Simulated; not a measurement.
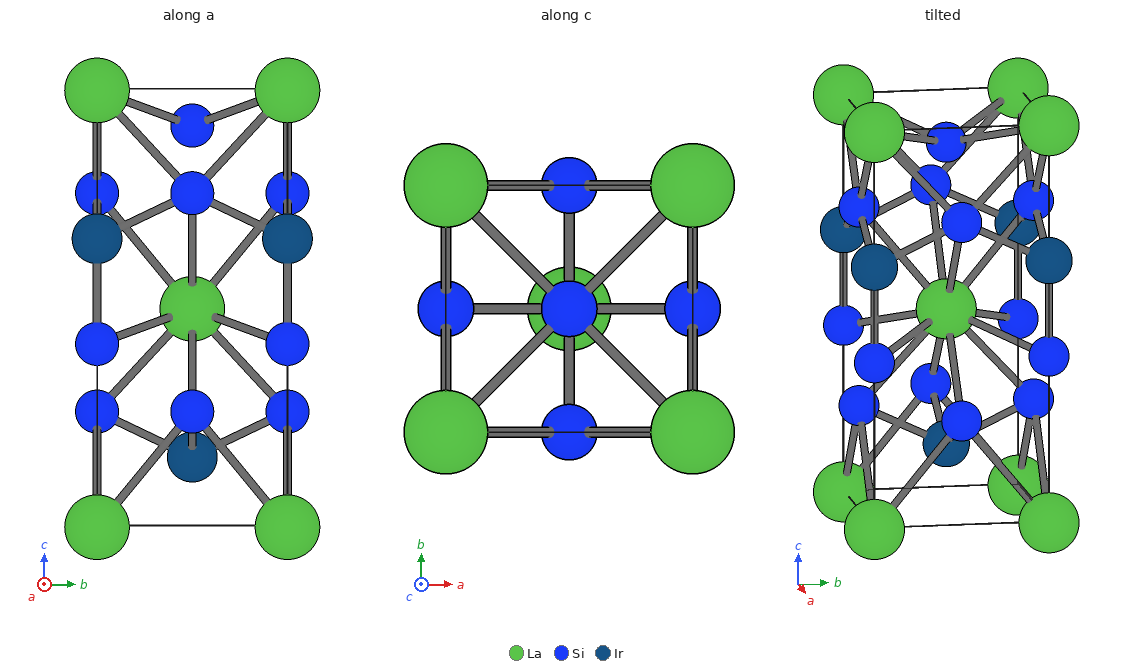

A ball-and-stick rendering, viewed along the a axis, along the c axis and slightly off an axis. The edges of the conventional unit cell are marked.

Size of the cell: a = 4.40 Å, b = 4.40 Å, c = 10.09 Å, α = 90.00°, β = 90.00°, γ = 90.00°.

### Count the atoms and give the formula.

LaSi3Ir. The cell holds 2 La, 6 Si, 2 Ir, counting shared atoms by their share.

### Give the crystal system and centring.

Body-centred tetragonal.

### What is the Hermann-Mauguin symbol of the space group?

I4mm (No. 107), with La on 2a, Si on 4b, Si on 2a and Ir on 2a.

### Describe the connectivity.

The bonds build a three-dimensional framework.

The structure was taken from a structure based on an entry of the Crystallography Open Database. It was relaxed at fixed volume with DFT PBE, spin-orbit coupling, plane waves, PAW.

At this level of theory the cell isn't at rest (stretched, at -7 GPa), so its distances can differ from those at equilibrium, the more so the softer the solid.

Run time: a run of the PBE fixed-volume relaxation with spin-orbit coupling behind this (5 atoms in its input) needed 3.6 min of wall time on 4 threads of Arm Neoverse V1, with a peak memory of 1.5 GiB. The host was shared, so the time is rough. The program was a development build.
